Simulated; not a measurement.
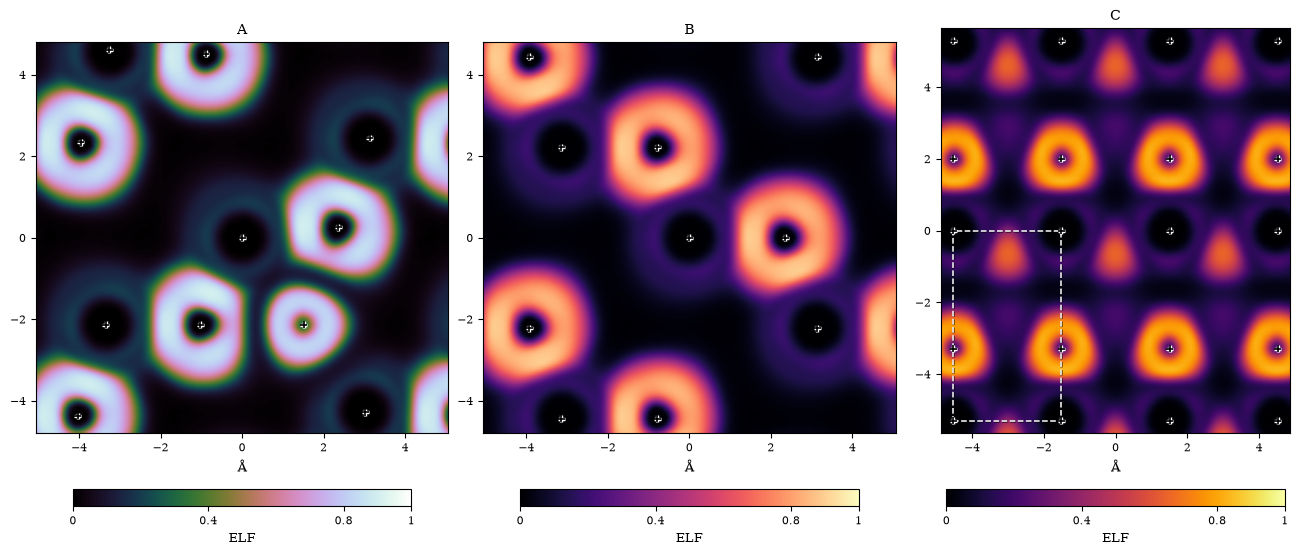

The electron localisation function of 3 systems, each on a plane through atoms (crosses mark nuclei in the plane).

The calculation used an electronic-structure code, DFT PBE, scalar-relativistic, plane waves, PAW.

System 1: ZnS, the (100) plane of the calculation cell. Space group F-43m; a cell that goes back to a database of computed crystals (as listed there, or changed since), not necessarily the ambient phase.

```
Zn S
1.0
    -5.44231   -5.44231    5.44231
     5.44231    5.44231    5.44231
    -5.44231    5.44231   -5.44231
Zn S
16 16
Direct
  0.25000 0.50000 0.25000
  0.50000 0.50000 0.00000
  0.25000 0.75000 0.00000
  0.75000 0.50000 0.75000
  0.50000 0.75000 0.75000
  0.25000 0.00000 0.75000
  0.00000 0.50000 0.50000
  0.75000 0.75000 0.50000
  0.50000 0.00000 0.50000
  0.25000 0.25000 0.50000
  0.00000 0.75000 0.25000
  0.75000 0.00000 0.25000
  0.50000 0.25000 0.25000
  0.00000 0.00000 0.00000
  0.75000 0.25000 0.00000
  0.00000 0.25000 0.75000
  0.00000 0.25000 0.00000
  0.25000 0.25000 0.75000
  0.00000 0.50000 0.75000
  0.50000 0.25000 0.50000
  0.25000 0.50000 0.50000
  0.00000 0.75000 0.50000
  0.75000 0.25000 0.25000
  0.50000 0.50000 0.25000
  0.25000 0.75000 0.25000
  0.00000 0.00000 0.25000
  0.75000 0.50000 0.00000
  0.50000 0.75000 0.00000
  0.25000 0.00000 0.00000
  0.75000 0.75000 0.75000
  0.50000 0.00000 0.75000
  0.75000 0.00000 0.50000
```

System 2: Zn16S16O (cell with a defect), the (11̄0) plane of the calculation cell. 

```
CELL_PARAMETERS angstrom
-5.44231 -5.44231 5.44231
5.44231 5.44231 5.44231
-5.44231 5.44231 -5.44231
ATOMIC_POSITIONS crystal
Zn 0.24061 0.50000 0.24061
Zn 0.48408 0.50000 0.00000
Zn 0.24061 0.74061 0.00000
Zn 0.75939 0.50000 0.75939
Zn 0.50000 0.75000 0.75000
Zn 0.25000 0.00000 0.75000
Zn 0.00000 0.50000 0.48408
Zn 0.75000 0.75000 0.50000
Zn 0.51592 0.01592 0.51592
Zn 0.25000 0.25000 0.50000
Zn 0.00000 0.74061 0.24061
Zn 0.75000 0.00000 0.25000
Zn 0.50000 0.25000 0.25000
Zn 0.00000 0.98408 0.00000
Zn 0.75939 0.25939 0.00000
Zn 0.00000 0.25939 0.75939
S 0.00000 0.23067 0.00000
S 0.24458 0.24847 0.74847
S 0.00000 0.50000 0.73067
S 0.50388 0.25542 0.50388
S 0.25153 0.50000 0.49612
S 0.00000 0.75153 0.49612
S 0.74847 0.24847 0.24458
S 0.49612 0.50000 0.25153
S 0.26933 0.76933 0.26933
S 0.00000 0.99612 0.25153
S 0.73067 0.50000 0.00000
S 0.49612 0.75153 0.00000
S 0.25153 0.99612 0.00000
S 0.74847 0.74458 0.74847
S 0.50388 0.00388 0.75542
S 0.75542 0.00388 0.50388
O 0.00000 0.50000 0.00000
```

System 3: ZnO, the (010) plane of the conventional cell. Space group P6₃mc; changed on purpose from its base cell (strain -0.080 along x and y, +0.000 along z, atoms carried along); not relaxed (largest force 1.2 eV/Å); computed pressure about 33 GPa in this cell.

```
Zn O
1.0
     3.01712    0.00000    0.00000
    -1.50856    2.61290    0.00000
     0.00000    0.00000    5.29313
Zn O
2 2
Direct
  0.33333 0.66667 0.00150
  0.66667 0.33333 0.50150
  0.33333 0.66667 0.38060
  0.66667 0.33333 0.88060
```

Q: Which map belongs to which system?

A: Panel A is system 2, Zn16S16O: the plane holds Zn, S and O. Zn–S (2.32 Å): the ELF peaks at about 0.90 in the valence shell of S, 0.8 Å from its nucleus, and is about 0.55 at the midpoint. Panel B is system 1, ZnS: the plane holds Zn and S. Zn–S (2.36 Å): the ELF peaks at about 0.90 in the valence shell of S, 0.9 Å from its nucleus, and is about 0.55 at the midpoint. Panel C is system 3, ZnO: the plane holds Zn and O. Zn–O (2.01 Å): the ELF peaks at about 0.85 in the valence shell of O, 0.6 Å from its nucleus, and is about 0.20 at the midpoint (no shared electron pair shows on this line).

Wall times: PBE single point (2 runs, 4 to 32 atoms), 5.6 to 16 s each on 2 to 4 threads; PBE relaxation (33 atoms), 2.5 min on 4 threads. They ran on Arm Neoverse V1. Launch command of the longest: `dft run input.yaml --threads 4 --pin off --max-ram 6144MiB --backend cpu --events-out ev --progress --plain --runs-dir out`. This isn't a like-for-like benchmark. The hosts were shared, and the program was a development build.
